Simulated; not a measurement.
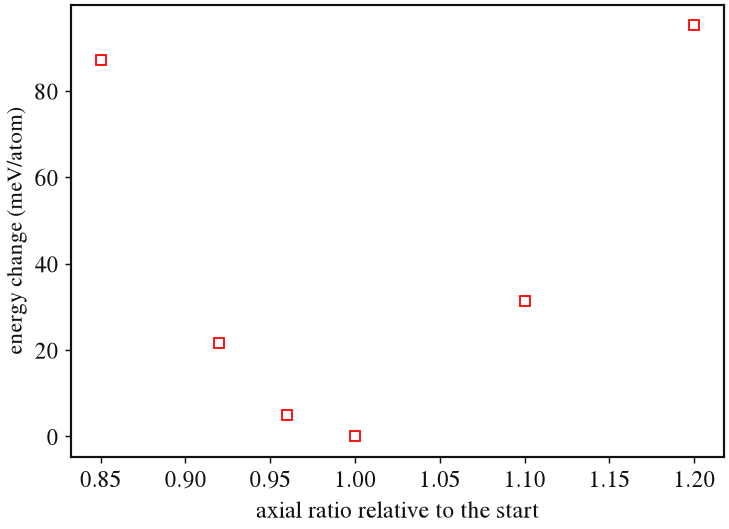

Plotted: energy change against relative axial ratio for Al₂Cu, space group P4/mmm (No. 123).

The given structure:
```xyz
3
Lattice="4.0880 0.0000 0.0000 0.0000 4.0880 0.0000 0.0000 0.0000 2.8513" Properties=species:S:1:pos:R:3 pbc="T T T"
Al    2.0440    0.0000    1.4257
Al    0.0000    2.0440    1.4257
Cu    0.0000    0.0000    0.0000
```

Method: deformation of a crystal at fixed volume, lengths along the axis scaled against those across it, fractional coordinates fixed, by plane-wave density functional theory with PAW datasets, free energies less that of the undisturbed cell; scalar-relativistic. Level: r2SCAN, no spin polarisation.

wave cutoff 500 eV; k mesh 14×14×18; occupations Gaussian; smearing width 0.15 eV; k shift (0, 0, 0) (mesh steps); start relaxed; path tetragonal; axis direction (0, 0, 1) (Cartesian unit vector).

**At which relative axial ratio is the energy change least?**

The lowest computed point is at relative axial ratio 1.00 (0.00 meV/atom).

Keep in mind: the atomic fractions, and in a volume scan the shape, are frozen while scaling, which makes layered, chain and framework solids too stiff.

Run times: 6 of the runs behind this (r2SCAN single point; inputs of 3 atoms) needed 65 to 93 s of wall time each (median 80 s), on one thread of Intel Xeon at 2.5 GHz (Skylake/Cascade Lake). Launch command: `dft run input.yaml --threads 1 --pin off --max-ram 2560MiB --backend cpu --events-out ev --progress --plain --runs-dir out`. The hosts were shared, and the program was a development build.
